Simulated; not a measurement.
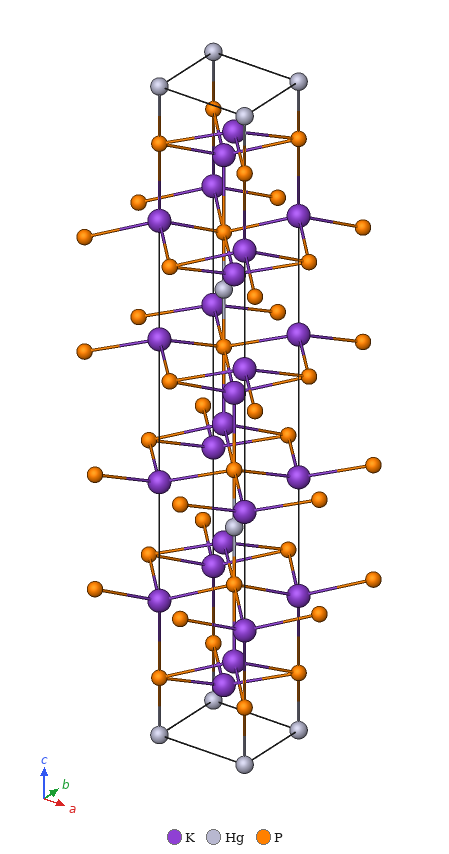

Shown here is a ball-and-stick view of the crystal, taken slightly off an axis. The frame is the conventional unit cell; atoms at its boundary are shown with their periodic copies. Some neighbours outside the box are added.

K4HgP2, space group R-3m (No. 166), a = 5.653 Å, b = 5.653 Å, c = 27.102 Å, α = 90.00°, β = 90.00°, γ = 120.00°. The structure comes from a structure as deposited in the Crystallography Open Database. Earlier steps of the study may have refined or changed the cell and positions. A calculation with the program used it as input.

This one geometry was computed with an electronic-structure code (DFT, plane waves, PAW) at five levels of theory: r2SCAN, PBE with spin-orbit coupling, PBE, HSE06 and PBE0. It was relaxed beforehand with r2SCAN.

**How does the band gap change with the level of theory?**

PBE: a gap of 1.00 eV, indirect; PBE with spin-orbit coupling: a gap of 1.01 eV, indirect; r2SCAN: a gap of 1.30 eV, indirect; HSE06: a gap of 1.63 eV, indirect; PBE0: a gap of 2.27 eV, indirect.

**Collect the results in a table.**

| level | cutoff (eV) | k-mesh of the run's cell | gap (eV) | pressure (GPa) |
| --- | --- | --- | --- | --- |
| r2SCAN | 500 | 6×6×6 | 1.30 | 0.0 |
| PBE with spin-orbit coupling | 420 | 6×6×6 | 1.01 | 0.4 |
| PBE | 420 | 6×6×6 | 1.00 | 0.6 |
| HSE06 | 420 | 4×4×4 | 1.63 | 0.2 |
| PBE0 | 420 | 4×4×4 | 2.27 | 0.1 |

Gaps are taken on the k-mesh or band path of each run.

Cost: 5 timed runs behind this (inputs of 7 atoms) took 10 to 82 s of wall time each (median 15 s), on 2 threads of AMD EPYC 7R13 (Zen 3), plus one NVIDIA H100 GPU for 3 of the runs. Of these: PBE band structure, 10 s on 2 threads; HSE06 single point, 82 s on one NVIDIA H100 GPU, with 2 threads. The times give a sense of scale, and aren't a controlled comparison. The hosts were shared with other jobs. The program was a development build.
